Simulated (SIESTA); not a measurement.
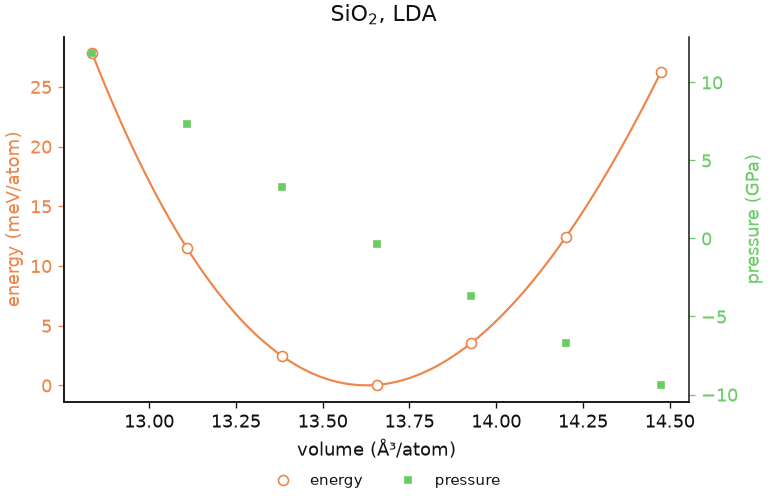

The picture above shows the energy and pressure against volume for SiO₂, space group P6_422 (No. 181).

Cell as given: a = 5.061 Å, b = 5.061 Å, c = 5.541 Å, α = 90.00°, β = 90.00°, γ = 120.00°; 9 atoms.

Calculation (SIESTA 5.4.2): DFT in numerical atomic orbitals with pseudopotentials, no spin polarisation; energies at scaled volumes of the given cell, shape and fractions fixed, counted from the fit's minimum, third-order Birch-Murnaghan fit. Level: LDA.

```
         setting                                                                     value
          k mesh                                                                     4×4×4
     occupations                                                               Fermi–Dirac
  smearing width                                                                   0.05 eV
      potentials  PseudoDojo 0.4 standard, converted to PSML, two zetas on semicore shells
program settings                                             basis DZP, mesh cutoff 800 Ry
```

What equilibrium volume and bulk modulus follow from the curve?

Answer. A third-order Birch–Murnaghan fit gives V0 = 13.63 Å³/atom, B0 = 176 GPa and B′ = 4.0.

What does the pressure do across the range?

Answer. It falls from 11.87 GPa at volume 12.84 Å³/atom to −9.41 GPa at 14.47 Å³/atom, and changes sign near 13.63 Å³/atom.

Keep in mind: mulliken charges mean little with such far-reaching orbitals; the atomic fractions, and in a volume scan the shape, are frozen while scaling, which makes layered, chain and framework solids too stiff.

Run time: a run of the LDA equation of state behind this (9 atoms in its input) took 8.9 min of wall time on one thread of Arm Neoverse V2. The host was shared with other jobs.
